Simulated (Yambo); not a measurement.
System: zincblende AlP, space group F-43m (No. 216), 2 atoms in the primitive cell; cubic a = 5.451 Å. Starting point: PBEsol, PseudoDojo 0.4.1 SR PBEsol standard, no spin polarisation, no spin-orbit coupling, 6×6×6 k mesh, 599 eV cutoff, fixed occupations (Yambo 5.3.0). Many-body step: G0W0 with frequency dependence of W plasmon pole, bands in the response 124, bands in the self-energy 124, cutoff of the response matrix 6 Ry and cutoff of exchange and Vxc 44 Ry.

In PBEsol the smallest gap over these k points is 1.43 eV, with direct gaps of 3.21 eV at Γ and 3.56 eV at X.

> What does G0W0 give?

Over the k points that were corrected, the smallest gap goes from 1.43 eV in PBEsol (Γ to X) to 2.31 eV in G0W0 (Γ to X), a change of +0.88 eV (+62 %). Counted from the valence top, the lowest empty level moves by +0.96 eV at Γ and +0.88 eV at X: a spread of 0.08 eV on a mean of 0.92 eV, so one scissor shift describes this level well. Only two empty levels a point were corrected, so a higher one could drop under them. The top filled level also moves against the valence top, by −0.09 eV at X. The quasiparticle weight (renormalisation factor) lies between 0.76 and 0.80 for the top filled and first empty levels.

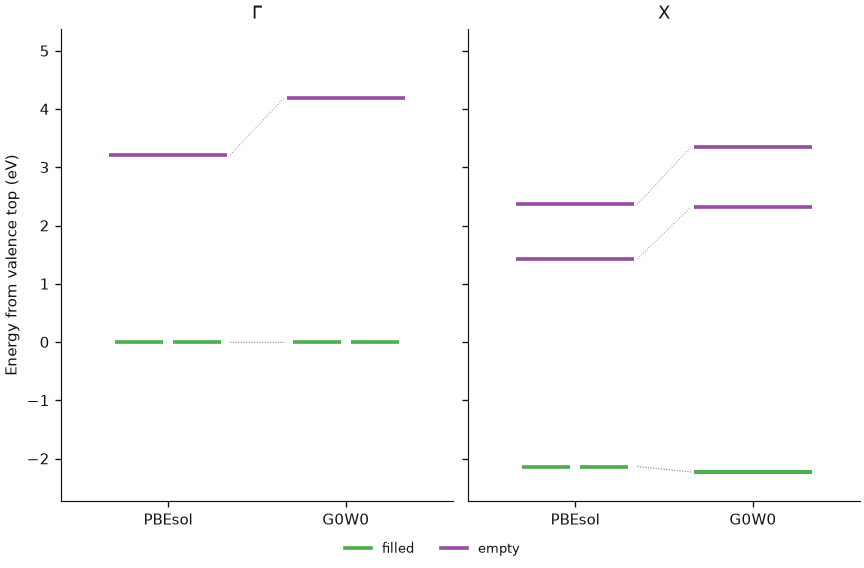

Levels at Γ and X in PBEsol and in G0W0, each set counted from its own valence top. Only the states that were corrected are drawn, so degenerate partners can be missing.

```csv
k point,PBEsol direct gap (eV),G0W0 direct gap (eV)
Γ,3.21,4.18
X,3.56,4.54
```

The k mesh is thin for GW. Bands, cutoffs and mesh are finite, so these values aren't at the basis limit.

The Yambo run behind this (2 atoms in its input) took 4 min on one thread of Arm Neoverse V2. The host was shared with other jobs, which can slow a run. The ground-state run before it isn't counted.
